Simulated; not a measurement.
```yaml
crystal:
  lattice:
    - [5.85481, 0.00000, 0.00000]
    - [0.00000, 5.85481, 0.00000]
    - [0.00000, 0.00000, 20.72232]
  atoms:
    - { symbol: Ta, position: [0.25000, 0.25000, 0.19303] }
    - { symbol: Ta, position: [0.25000, 0.75000, 0.19303] }
    - { symbol: Ta, position: [0.75000, 0.25000, 0.19303] }
    - { symbol: Ta, position: [0.75000, 0.75000, 0.19303] }
    - { symbol: Ta, position: [0.00000, 0.00000, 0.29250] }
    - { symbol: Ta, position: [0.00000, 0.50000, 0.29250] }
    - { symbol: Ta, position: [0.50000, 0.00000, 0.29250] }
    - { symbol: Ta, position: [0.50000, 0.50000, 0.29250] }
    - { symbol: Ta, position: [0.25000, 0.25000, 0.39196] }
    - { symbol: Ta, position: [0.25000, 0.75000, 0.39196] }
    - { symbol: Ta, position: [0.75000, 0.25000, 0.39196] }
    - { symbol: Ta, position: [0.75000, 0.75000, 0.39196] }
    - { symbol: C, position: [0.33333, 0.50000, 0.45773] }
    - { symbol: H, position: [0.33333, 0.50000, 0.51096] }
```

A point of a scan over the structure, not its minimum; not relaxed (largest force 0.7 eV/Å); PAW files of the earlier set (soft_1); the program warned that a starting moment wasn't kept; spin-polarised, but the moments vanished.

Level of theory: DFT LDA, scalar-relativistic, plane waves, PAW.

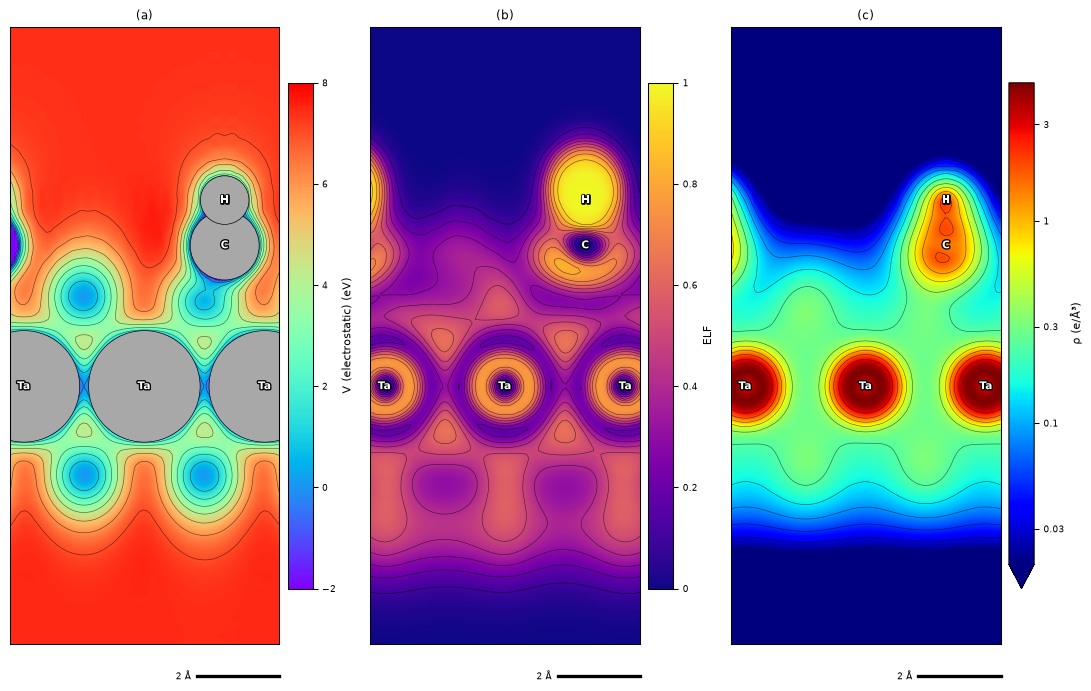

Ta$_{12}$HC (slab). (a) electrostatic potential energy of an electron; (b) electron localisation function; (c) valence pseudo-density on the (010) plane of the calculation cell, a cut from vacuum to vacuum. Grey discs cover the atomic cores in the potential map.

In a PAW calculation such maps are meaningful between the atoms, not at the nuclei.

### Read the bonding off the picture.

The plane passes through Ta, C and H nuclei.
C–H (1.10 Å): the density is about 1.9 e/Å³ at the midpoint; the ELF climbs to about 1 towards the hydrogen, as it does in any bond to H (an ordinary covalent bond to hydrogen).
Ta–Ta (2.93 Å): ρ is about 0.28 e/Å³ halfway; the ELF is about 0.30 at the midpoint.
The density dies away to nearly zero in the vacuum.
The features right at Ta lie inside the PAW spheres, where the map follows smoothed inner orbitals and isn't to be read closely.
Outside the cores the potential energy rises away from the atoms and is highest in the vacuum; its zero is arbitrary.

### Does the calculation give a band gap?

It has no gap at the Fermi level at this level of theory.

The LDA relaxation behind this (14 atoms in its input) took 4.5 min of wall time on 4 threads of Arm Neoverse N1, with a peak memory of 2 GiB. Launch command: `dft run input.yaml --threads 4 --pin off --max-ram 12288MiB --backend cpu --events-out ev --progress --plain --runs-dir out`. The host was shared with other jobs. The program was a development build.
